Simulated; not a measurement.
A series of calculations on AlAs

Part 1: Vibrations

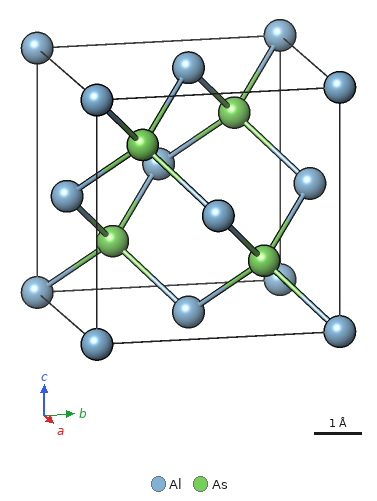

Lattice vibrations of a crystal of AlAs relaxed at 15 GPa, space group F-43m (No. 216), at the zone centre. A ball-and-stick model of the conventional cell (4 times the calculation's cell), seen slightly off an axis. Lengths and directions refer to the drawn axes.

All numbers below come from an electronic-structure code, DFT LDA, scalar-relativistic, plane waves, PAW.

The input:
```yaml
crystal:
  lattice:
    - [0.0, 2.6806872524, 2.6806872524]
    - [2.6806872524, 0.0, 2.6806872524]
    - [2.6806872524, 2.6806872524, 0.0]
  atoms:
    - { symbol: Al, position: [0.0, 0.0, 0.0] }
    - { symbol: As, position: [0.75, 0.75, 0.75] }
basis:
  ecutwfc: 420
kpoints:
  mp_grid: { grid: [10, 10, 10] }
hamiltonian:
  xc: lda
scf:
  occupations: { method: fixed }
output:
  eigenvalues: true
phonons:
  method: dfpt
  dielectric: true
  rigid_motions: translations
  eigenvectors: true
```

Command:
```bash
dft run input.yaml --threads 1 --pin off --max-ram 3072MiB --backend cpu --events-out ev --progress --plain --runs-dir out
```

Frequencies are those without the non-analytic (LO–TO) term.

List the optical modes.

Answer. The calculation's cell holds 2 atoms, so there are 3 optical modes, in 1 level. The optical modes span T₂. No level is unstable.

```json
{"level": "1", "symmetry": "T₂", "frequency (cm⁻¹)": "424", "activity": "infrared- and Raman-active"}
```

The displacement patterns (one member of each degenerate set):

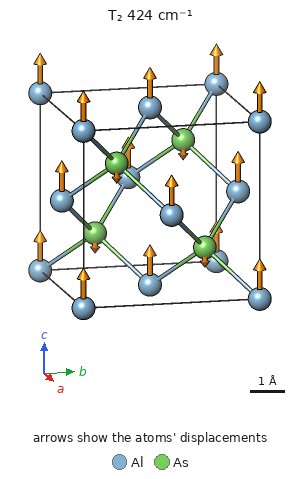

Part 2: Vibrations

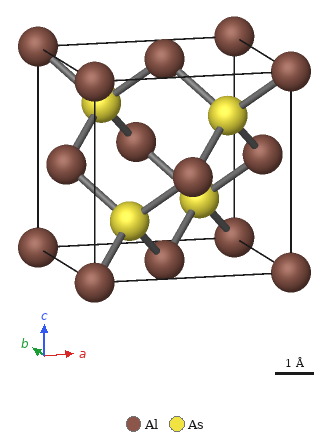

Normal modes of a crystal of AlAs relaxed at 8 GPa, at the zone centre. Style: ball-and-stick. Shown: the conventional cell (4 times the calculation's cell), slightly off an axis. Lengths and directions refer to the drawn axes.

Method: DFT LDA, scalar-relativistic, plane waves, PAW.

Input
```yaml
crystal:
  lattice:
    - [0.0, 2.7333182437, 2.7333182437]
    - [2.7333182437, 0.0, 2.7333182437]
    - [2.7333182437, 2.7333182437, 0.0]
  atoms:
    - { symbol: Al, position: [0.0, 0.0, 0.0] }
    - { symbol: As, position: [0.75, 0.75, 0.75] }
basis:
  ecutwfc: 420
kpoints:
  mp_grid: { grid: [8, 8, 8] }
hamiltonian:
  xc: lda
scf:
  occupations: { method: fixed }
output:
  eigenvalues: true
phonons:
  method: dfpt
  dielectric: true
  rigid_motions: translations
  eigenvectors: true
```

Command:
```bash
dft run input.yaml --threads 1 --pin off --max-ram 3072MiB --backend cpu --events-out ev --progress --plain --runs-dir out
```

Frequencies are those without the non-analytic (LO–TO) term.

Q: Which optical modes does it have, at what frequencies, and is it stable there?

A: The calculation's cell holds 2 atoms, so there are 3 optical modes, in 1 level. The optical modes span T₂. No level is unstable.

| level | symmetry | frequency (cm⁻¹) | activity |
| --- | --- | --- | --- |
| 1 | T₂ | 397 | infrared- and Raman-active |

The displacement patterns (one member of each degenerate set):

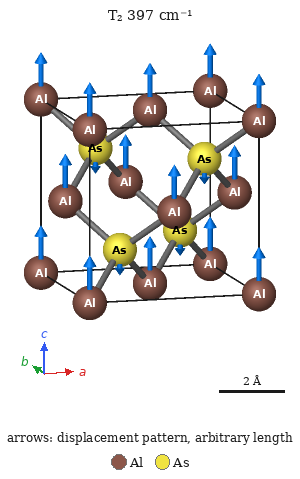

Part 3: One mode

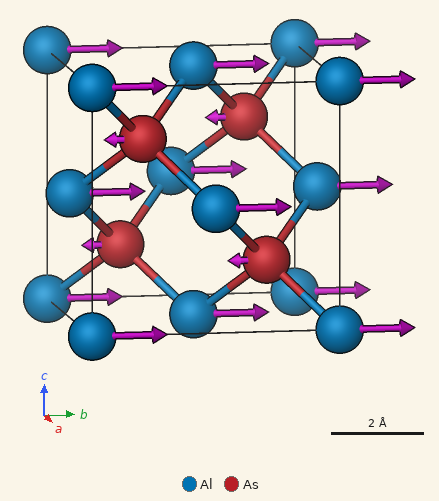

One vibrational mode of crystalline AlAs relaxed at 7 GPa at the zone centre. The purple arrows are the displacements of the atoms (eigenvector over the root of the mass), of arbitrary overall length and sign. The picture is a ball-and-stick view of the conventional cell (4 times the calculation's cell), seen slightly off an axis. Lengths and directions refer to the drawn axes.

Method: DFT PBEsol, scalar-relativistic, plane waves, PAW.

Input
```yaml
crystal:
  lattice:
    - [0.0, 2.761376862, 2.761376862]
    - [2.761376862, 0.0, 2.761376862]
    - [2.761376862, 2.761376862, 0.0]
  atoms:
    - { symbol: Al, position: [0.0, 0.0, 0.0] }
    - { symbol: As, position: [0.75, 0.75, 0.75] }
basis:
  ecutwfc: 420
kpoints:
  mp_grid: { grid: [8, 8, 8] }
hamiltonian:
  xc: pbesol
scf:
  occupations: { method: fixed }
output:
  eigenvalues: true
phonons:
  method: dfpt
  dielectric: true
  rigid_motions: translations
  eigenvectors: true
```

Run as
```bash
dft run input.yaml --threads 1 --pin off --max-ram 3072MiB --backend cpu --events-out ev --progress --plain --runs-dir out
```

Frequencies are those without the non-analytic (LO–TO) term.

**What mode is this, and where does it lie in the spectrum?**

This is the T₂ mode (triply degenerate; one member of the set is drawn) at 388 cm⁻¹, the only optical level, infrared- and Raman-active by symmetry. The Al sublattice moves against the As sublattice, along b; the kinetic energy is shared as Al 74 %, As 26 %. Its infrared intensity is 15 (D/Å)²/amu for the set. The value is the transverse one; the longitudinal partner lies at 423 cm⁻¹.

Part 4: One mode

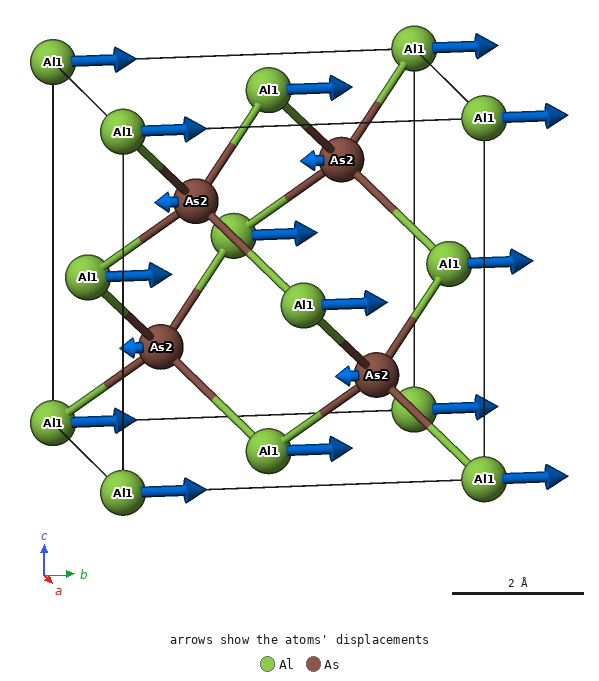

One vibrational mode of crystalline AlAs at 0.98 times its rest volume at the zone centre. Displacements are drawn as blue arrows; their common scale and sign are arbitrary. Style: ball-and-stick. Shown: the conventional cell (4 times the calculation's cell), slightly off an axis. Lengths and directions refer to the drawn axes.

Level of theory: DFT PBEsol, scalar-relativistic, plane waves, PAW.

The input:
```yaml
crystal:
  lattice:
    - [0.0, 2.8182553987, 2.8182553987]
    - [2.8182553987, 0.0, 2.8182553987]
    - [2.8182553987, 2.8182553987, 0.0]
  atoms:
    - { symbol: Al, position: [0.0, 0.0, 0.0] }
    - { symbol: As, position: [0.75, 0.75, 0.75] }
basis:
  ecutwfc: 420
kpoints:
  mp_grid: { grid: [8, 8, 8] }
hamiltonian:
  xc: pbesol
scf:
  occupations: { method: fixed }
output:
  eigenvalues: true
phonons:
  method: dfpt
  dielectric: true
  rigid_motions: translations
  eigenvectors: true
```

Launched with:
```bash
dft run input.yaml --threads 1 --pin off --max-ram 3072MiB --backend cpu --events-out ev --progress --plain --runs-dir out
```

Frequencies are those without the non-analytic (LO–TO) term.

> What mode is this, and where does it lie in the spectrum?

This is the T₂ mode (triply degenerate; one member of the set is drawn) at 361 cm⁻¹, the only optical level, infrared- and Raman-active by symmetry. The Al sublattice moves against the As sublattice, along b; the kinetic energy is shared as Al 74 %, As 26 %. Its infrared intensity is 16 (D/Å)²/amu for the set. The value is the transverse one; the longitudinal partner lies at 397 cm⁻¹.

Part 5: Softest mode

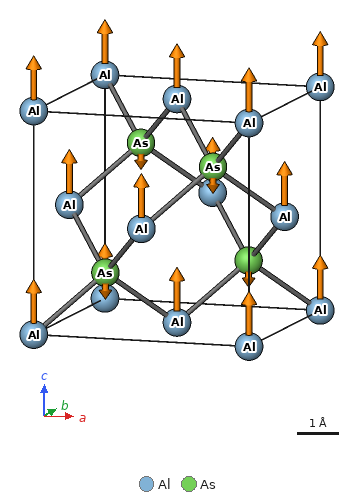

The lowest optical mode of crystalline AlAs at 0.98 times its rest volume, space group F-43m (No. 216), at the zone centre. The orange arrows give the relative displacements of the atoms. A ball-and-stick model of the conventional cell (4 times the calculation's cell), seen slightly off an axis. Lengths and directions refer to the drawn axes.

Computed with DFT LDA, scalar-relativistic, plane waves, PAW. Set-up: plane-wave cutoff 420 eV; k-point mesh 8 × 8 × 8; occupations fixed; no spin polarisation.

Frequencies are those without the non-analytic (LO–TO) term.

Is this crystal at a minimum with respect to the drawn distortion?

Yes: this softest mode has a real frequency, and so have all others here. That speaks for this wave vector alone: the rest of the zone isn't judged here. This is the T₂ mode (triply degenerate; one member of the set is drawn) at 367 cm⁻¹, the only optical level, infrared- and Raman-active by symmetry. The Al sublattice moves against the As sublattice, along c; the kinetic energy is shared as Al 74 %, As 26 %. Its infrared intensity is 16 (D/Å)²/amu for the set. The value is the transverse one; the longitudinal partner lies at 403 cm⁻¹.

Part 6: Softest mode

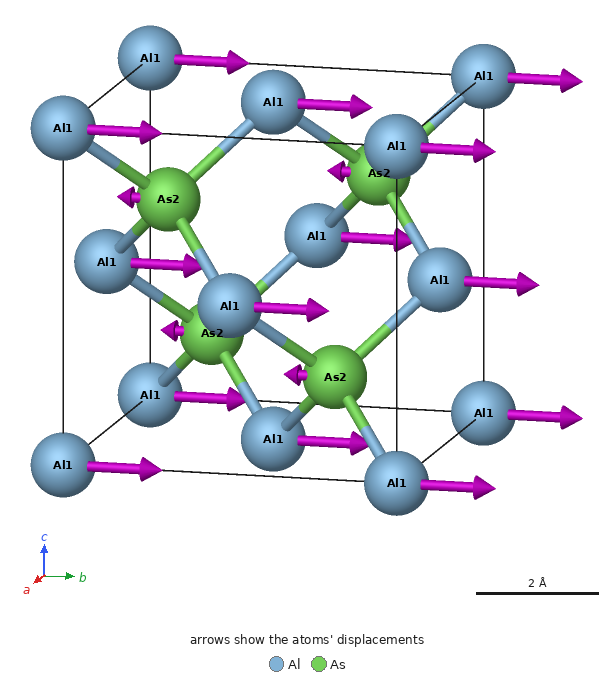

The lowest optical mode of solid AlAs at 1.02 times its rest volume, space group F-43m (No. 216), at the zone centre. Displacements are drawn as purple arrows; their common scale and sign are arbitrary. A ball-and-stick model of the conventional cell (4 times the calculation's cell), seen slightly off an axis. Lengths and directions refer to the drawn axes.

Level of theory: DFT LDA, scalar-relativistic, plane waves, PAW.

Input file:
```yaml
crystal:
  lattice:
    - [0.0, 2.833184384, 2.833184384]
    - [2.833184384, 0.0, 2.833184384]
    - [2.833184384, 2.833184384, 0.0]
  atoms:
    - { symbol: Al, position: [0.0, 0.0, 0.0] }
    - { symbol: As, position: [0.75, 0.75, 0.75] }
basis:
  ecutwfc: 420
kpoints:
  mp_grid: { grid: [8, 8, 8] }
hamiltonian:
  xc: lda
scf:
  occupations: { method: fixed }
output:
  eigenvalues: true
phonons:
  method: dfpt
  dielectric: true
  rigid_motions: translations
  eigenvectors: true
```

Launched with:
```bash
dft run input.yaml --threads 1 --pin off --max-ram 3072MiB --backend cpu --events-out ev --progress --plain --runs-dir out
```

Frequencies are those without the non-analytic (LO–TO) term.

> Is this crystal at a minimum with respect to the drawn distortion?

Yes: this softest mode has a real frequency, and so have all others here. That speaks for this wave vector alone: the rest of the zone isn't judged here. This is the T₂ mode (triply degenerate; one member of the set is drawn) at 350 cm⁻¹, the only optical level, infrared- and Raman-active by symmetry. The Al sublattice moves against the As sublattice, along b; the kinetic energy is shared as Al 74 %, As 26 %. Its infrared intensity is 16 (D/Å)²/amu for the set. The value is the transverse one; the longitudinal partner lies at 386 cm⁻¹.

Wall time of the runs: LDA phonon run (4 runs), 38 to 57 s each on one thread of Intel Xeon Platinum 8488C (Sapphire Rapids); PBEsol phonon run (2 runs), 41 to 45 s each on one thread of AMD EPYC 7R43 (Zen 3). This isn't a like-for-like benchmark. The hosts were shared, so the times are rough. The program was a development build.
